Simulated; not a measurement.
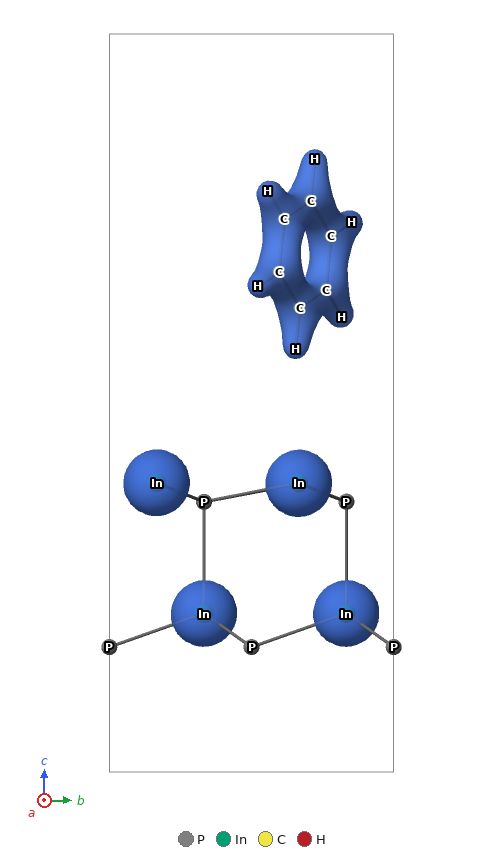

Figure 1: In4P4H3C3 (slab). Isosurface of the valence pseudo-density at 1 e/Å³ (blue), seen along the a axis. Sticks mark near contacts.

Relaxed with some atoms held in place (force components of up to 0.4 eV/Å remain on those).

Theory: DFT PBE, scalar-relativistic, plane waves, PAW.

```cif
data_structure
_symmetry_space_group_name_H-M 'P 1'
_symmetry_Int_Tables_number 1
_cell_length_a 8.4288
_cell_length_b 8.4288
_cell_length_c 27.2275
_cell_angle_alpha 90.000
_cell_angle_beta 90.000
_cell_angle_gamma 120.000
_cell_volume 1675.22
loop_
_atom_site_label
_atom_site_type_symbol
_atom_site_fract_x
_atom_site_fract_y
_atom_site_fract_z
_atom_site_occupancy
P1 P 0.50000 0.00000 0.29382 1
P2 P 0.50000 0.50000 0.29382 1
P3 P 0.00000 0.00000 0.29382 1
P4 P 0.00000 0.50000 0.29382 1
In1 In 0.16667 0.83333 0.32542 1
In2 In 0.16667 0.33333 0.32542 1
In3 In 0.66667 0.83333 0.32542 1
In4 In 0.66667 0.33333 0.32542 1
P5 P 0.66704 0.83360 0.43070 1
P6 P 0.66676 0.33327 0.43068 1
P7 P 0.16647 0.83356 0.43091 1
P8 P 0.16646 0.33304 0.43071 1
In5 In 0.33339 0.66670 0.44769 1
In6 In 0.33360 0.16694 0.44848 1
In7 In 0.83309 0.66643 0.44849 1
In8 In 0.83331 0.16673 0.44870 1
C1 C 0.22223 0.78065 0.68109 1
C2 C 0.29423 0.70756 0.71456 1
C3 C 0.38268 0.61535 0.69763 1
C4 C 0.39945 0.59648 0.64722 1
C5 C 0.32758 0.66974 0.61378 1
C6 C 0.23891 0.76172 0.63068 1
H1 H 0.15319 0.85267 0.69430 1
H2 H 0.28113 0.72224 0.75392 1
H3 H 0.43876 0.55812 0.72374 1
H4 H 0.46857 0.52454 0.63400 1
H5 H 0.34063 0.65489 0.57440 1
H6 H 0.18306 0.81905 0.60451 1
```

Which contacts does the surface bridge?

At this value the density breaks into separate islands; it holds about 45 % of the electrons treated as valence (semicore included). It bridges the sampled C–H (1.09 Å) and C–C (1.40 Å) contacts, where the density stays above the isovalue. It is pinched off along the sampled In–P (2.48 Å) and In–P (2.58 Å) contacts. On the grid the lowest density along these lines, outside the cores, is 1.9 e/Å³ (C–H, 1.09 Å), 2.1 e/Å³ (C–C, 1.40 Å), 0.49 e/Å³ (In–P, 2.48 Å) and 0.42 e/Å³ (In–P, 2.58 Å).

Timing: the PBE relaxation behind this (28 atoms in its input) took 4.2 min on 4 threads of Arm Neoverse V1, with a peak memory of 4 GiB. The command was `dft run input.yaml --threads 4 --pin off --max-ram 10240MiB --backend cpu --events-out ev --progress --plain --runs-dir out`. The host was shared, so the time is rough. The program was a development build.
